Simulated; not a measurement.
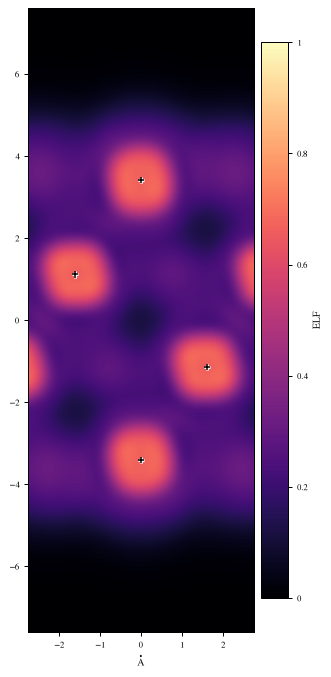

The ELF on a plane through atoms (crosses mark nuclei in the plane).

Theory: DFT PBE+D3(BJ), scalar-relativistic, plane waves, PAW.

Candidates:
A. Pt (slab), a = 5.56 Å, b = 2.78 Å, c = 23.80 Å, α = 90.00°, β = 90.00°, γ = 120.00°. 
B. YSi, a = 4.23 Å, b = 10.44 Å, c = 3.80 Å, α = 90.00°, β = 90.00°, γ = 90.00°. Space group Cmcm; a structure from a database of computed crystals, not necessarily the ambient phase.
C. Pt8CO (slab), a = 5.56 Å, b = 2.78 Å, c = 26.95 Å, α = 90.00°, β = 90.00°, γ = 120.00°. Relaxed with some atoms held in place (force components of up to 0.3 eV/Å remain on those).

### Which system is this?

Candidate A: Pt on the (11̄0) plane of the calculation cell, a cut from vacuum to vacuum, which holds Pt. Pt–Pt (2.78 Å): the ELF is about 0.25 at the midpoint: no shared electron pair shows on this line.

Wall-clock times: PBE+D3(BJ) cell relaxation (4 atoms), 64 s; PBE+D3(BJ) relaxation (2 runs, 8 to 10 atoms), 97 s to 5.7 min each. They ran on 2 threads of Arm Neoverse V2. Each time covers all that its run computed. The hosts were shared, so the times are rough. The program was a development build.
